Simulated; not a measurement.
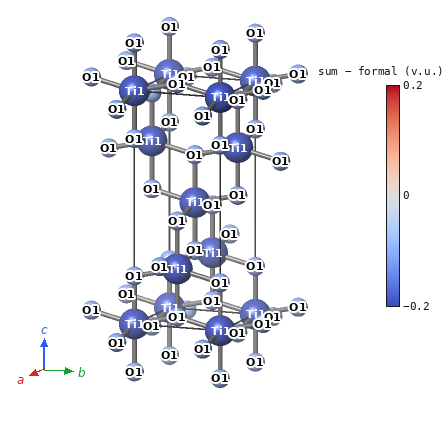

Atoms of TiO2 in space group I4_1/amd coloured by their computed bond-valence sum less the size of their formal valence (view slightly off an axis).

Bond valence s = exp((R0 − d)/b), R0 fitted to published crystal structures with b = 0.37 Å, summed over all anions within 5 Å; R0 in Å: Ti4+–O 1.801.

Origin of the cell: coordinates from a relaxation with the program, DFT PBE+U, scalar-relativistic, plane waves, PAW.

```xyz
12
Lattice="3.8180 0.0000 0.0000 0.0000 3.8180 0.0000 0.0000 0.0000 9.7751" Properties=species:S:1:pos:R:3 pbc="T T T"
Ti    0.0000    0.0000    0.0000
Ti    0.0000    1.9090    2.4438
O     0.0000    1.9090    4.4506
O     0.0000    0.0000    2.0068
O     0.0000    1.9090    0.4370
O     1.9090    1.9090    2.8807
Ti    1.9090    1.9090    4.8876
Ti    1.9090    0.0000    7.3313
O     1.9090    0.0000    9.3381
O     1.9090    1.9090    6.8944
O     1.9090    0.0000    5.3245
O     0.0000    0.0000    7.7683
```

Site labels: Ti1 at 0.000, 0.000, 0.000; O1 at 0.000, 0.500, 0.455.

Question: Which site departs most from its formal valence?

Answer: Ti1, whose sum is 3.80 against 4: by this sum it is underbonded.

Question: Give the sums of all sites.

Answer:
| site | x, y, z | formal valence | bond-valence sum | difference |
| --- | --- | --- | --- | --- |
| Ti1 | 0.000, 0.000, 0.000 | +4 | 3.80 | -0.20 |
| O1 | 0.000, 0.500, 0.455 | −2 | 1.90 | -0.10 |

Question: Is the structure strained by this measure?

Answer: The global instability index (root mean square of the differences over all atoms) is 0.14 v.u.: moderate strain, common in real structures. Cells relaxed with PBE tend to have slightly long bonds, which would lower such sums; a cell held at other lengths needn't follow.

A run of the PBE+U cell relaxation behind this (6 atoms in its input) took 47 s (wall time) on 2 threads of Intel Xeon Platinum 8375C (Ice Lake), with a peak memory of 0.56 GiB. The command was `dft run input.yaml --threads 2 --pin off --max-ram 5120MiB --backend cpu --events-out ev --progress --plain --runs-dir out`. The host was shared with other jobs. The program was a development build.
